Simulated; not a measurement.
System: AlIr (interface cell).

Input file:

```
crystal:
  lattice:
    - [4.2647839648, 0.0, 0.0]
    - [-2.1323919824, 3.6934112551, 0.0]
    - [0.0, 0.0, 20.8930891537]
  atoms:
    - { symbol: Al, position: [0.0, 0.0, 0.0] }
    - { symbol: Al, position: [0.6666666667, 0.3333333333, 0.0833333333] }
    - { symbol: Al, position: [0.3333333333, 0.6666666667, 0.1666666667] }
    - { symbol: Ir, position: [0.3333333333, 0.6666666667, 0.0416666667] }
    - { symbol: Ir, position: [0.0, 0.0, 0.125] }
    - { symbol: Ir, position: [0.6666666667, 0.3333333333, 0.2083333333] }
    - { symbol: Al, position: [1.0, 0.0, 0.25] }
    - { symbol: Al, position: [0.6666666667, 0.3333333333, 0.3333333333] }
    - { symbol: Al, position: [0.3333333333, 0.6666666667, 0.4166666667] }
    - { symbol: Ir, position: [0.3333333333, 0.6666666667, 0.2916666667] }
    - { symbol: Ir, position: [0.0, 0.0, 0.375] }
    - { symbol: Ir, position: [0.6666666667, 0.3333333333, 0.4583333333] }
    - { symbol: Ir, position: [1.0, 0.0, 0.5] }
    - { symbol: Ir, position: [0.6666666667, 0.3333333333, 0.5833333333] }
    - { symbol: Ir, position: [0.3333333333, 0.6666666667, 0.6666666667] }
    - { symbol: Al, position: [0.3333333333, 0.6666666667, 0.5416666667] }
    - { symbol: Al, position: [0.0, 0.0, 0.625] }
    - { symbol: Al, position: [0.6666666667, 0.3333333333, 0.7083333333] }
    - { symbol: Ir, position: [0.0, 0.0, 0.75] }
    - { symbol: Ir, position: [0.6666666667, 0.3333333333, 0.8333333333] }
    - { symbol: Ir, position: [0.3333333333, 0.6666666667, 0.9166666667] }
    - { symbol: Al, position: [0.3333333333, 0.6666666667, 0.7916666667] }
    - { symbol: Al, position: [0.0, 0.0, 0.875] }
    - { symbol: Al, position: [0.6666666667, 0.3333333333, 0.9583333333] }
basis:
  ecutwfc: 420
kpoints:
  mp_grid: { grid: [9, 9, 2] }
hamiltonian:
  xc: pbe
scf:
  occupations: { method: gaussian, width: 0.1 }
output:
  forces: true
  stress: true
  eigenvalues: true
  populations: true
  write_density: true
  write_potential: true
  elf: true
  volumetric_format: npy
relax:
  adjacent_minimum: "off"
  f_tol: 0.02
  max_steps: 45
  cell: { fix: [a, b, alpha, beta, gamma], stress_tol: 0.1 }
```

Launched as:

```sh
dft run input.yaml --threads 2 --pin off --max-ram 5120MiB --backend cpu --events-out ev --progress --plain --runs-dir out
```

The fields are those of the relaxed geometry.

Computed without spin polarisation.

Level of theory: DFT PBE, scalar-relativistic, plane waves, PAW.

Q: What will maps of the valence pseudo-density and electron localisation function show?

A: Al–Al (2.76 Å): ρ is about 0.17 e/Å³ halfway; the ELF is about 0.35 at the midpoint.
Al–Ir (2.58 Å): ρ at the midpoint is about 0.42 e/Å³; the ELF is about 0.45 at the midpoint.

Q: Does the calculation make it a metal, or give it a gap?

A: It has no gap at the Fermi level at this level of theory.

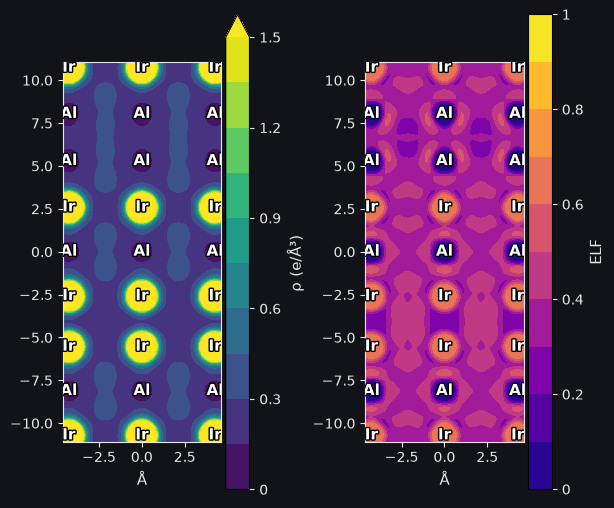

Computed valence pseudo-density and electron localisation function on the (100) plane of the calculation cell, in this order. 

Core electrons are frozen (PAW), and the valence fields are smoothed inside the atomic spheres.

Timing: the PBE cell relaxation behind this (24 atoms in its input) took 3.4 min on 2 threads of Intel Xeon Platinum 8559C (Emerald Rapids), with a peak memory of 1.5 GiB. The host was shared, so the time is rough. The program was a development build.
